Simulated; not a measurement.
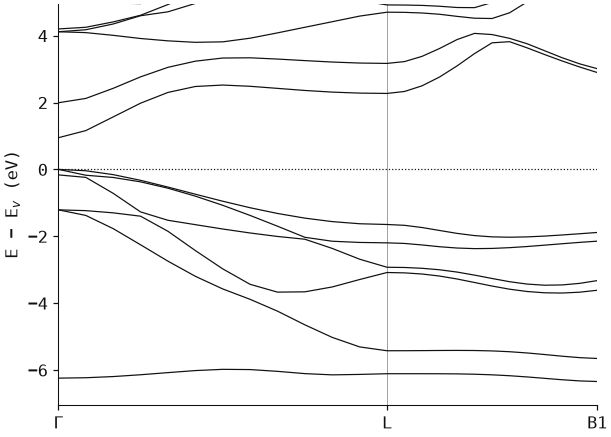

Band structure. Energies are counted from the top of the valence band.

Calculation on InGaP$_{2}$, space group R3m (No. 160), 4 atoms in the primitive cell; a = 4.055 Å, c = 19.903 Å (hexagonal axes).

r2SCAN, all-electron LAPW, no spin polarisation, no spin-orbit coupling, 8×8×8 k mesh.

Metal, semiconductor or insulator, and what is the gap?

The bands leave a gap. The gap along this path is 0.95 eV and direct: both edges lie at Γ.

How many bands meet at the valence-band top?

Two bands meet at the valence-band top at Γ: it is doubly degenerate (spin aside). The next level lies only 0.17 eV lower.

Spin-orbit coupling is left out, which matters for In. LDA, GGA and most meta-GGA functionals understate gaps. The cell comes from a database of computed structures, and whether it is the stable form of this composition wasn't checked. In reduced coordinates of the cell that was run, L is (0.5, 0, 0) and B1 is (0.5, 0.187, −0.187).

Timing: the r2SCAN band structure behind this (4 atoms in its input) took 54 s of wall time on 2 threads of Arm Neoverse V2, with a peak memory of 0.68 GiB. The host was shared with other jobs. The program was a development build.
